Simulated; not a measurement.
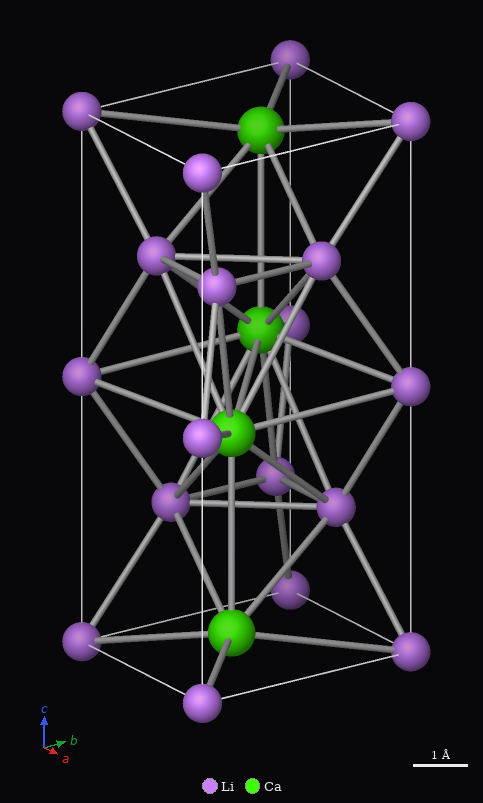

Shown here is a ball-and-stick view of the crystal, taken slightly off an axis. Lines trace the edges of the conventional unit cell.

Its composition is Li₂Ca. The lattice is primitive hexagonal and the space group P6_3/mmc (No. 194). One cell contains 8 Li, 4 Ca, 12 atoms in all. By contacts within bonding range, the coordination numbers are Li 12 and Ca 16.

Origin of the cell: a structure based on an entry of the Crystallography Open Database. The geometry comes from a coarse first relaxation with DFT PBE, scalar-relativistic, plane waves, PAW.

The PBE cell relaxation behind this (12 atoms in its input) took 47 s of wall time on 2 threads of Intel Xeon Platinum 8488C (Sapphire Rapids). The host was shared, and the program was a development build.
